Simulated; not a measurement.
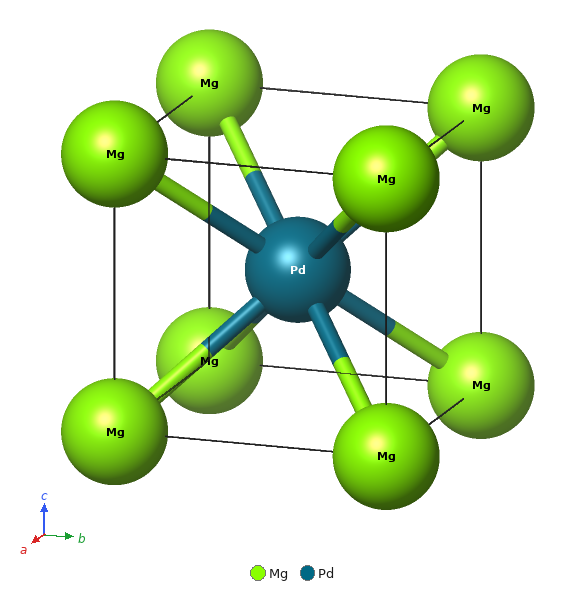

Ball-and-stick representation of a periodic structure, projected slightly off an axis. The parallelepiped is the conventional unit cell. Cell: a = 3.15 Å, b = 3.15 Å, c = 3.15 Å, α = 90.00°, β = 90.00°, γ = 90.00°.

Its origin is a structure as deposited in the Crystallography Open Database. Earlier steps of the study may have refined or changed the cell and positions. An electronic-structure calculation with the program was run on it.

### Caption:

Its composition is MgPd. The lattice is primitive cubic and the space group Pm-3m (No. 221). Among the common structure types it is caesium chloride (CsCl, B2) type. Cell content 1 Mg, 1 Pd; Z = 1. Mg is linked to eight Pd in a cubic arrangement at about 2.7 Å. Around each Pd lie eight Mg in a cubic arrangement at about 2.7 Å. The bonds build a three-dimensional framework.

Setup: DFT r2SCAN, scalar-relativistic, plane waves, PAW; an energy cutoff of 500 eV, 14×14×14 k-mesh, Gaussian smearing of 0.1 eV, no spin polarisation.

### What is the electronic character?

No gap: in this calculation bands cross the Fermi level.

### What net charge does each kind of atom have (Bader)?

Mg +1.58 e; Pd -1.58 e.

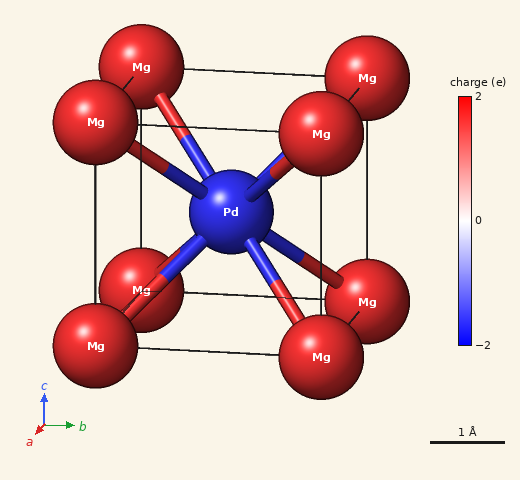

The atoms coloured by those charges. The run's cell of 2 atoms is drawn.

### Does this geometry sit at a stationary point of the energy?

Yes. All forces vanish to within 0.01 eV/Å. The pressure is 0.0 GPa, close to zero.

Time and hardware: a run of the r2SCAN single point behind this (2 atoms in its input) took 27 s of wall time on one thread of Arm Neoverse V2. Command: `dft run input.yaml --threads 1 --pin off --max-ram 2560MiB --backend cpu --events-out ev --progress --plain --runs-dir out`. The host was shared, so the time is rough. The program was a development build.
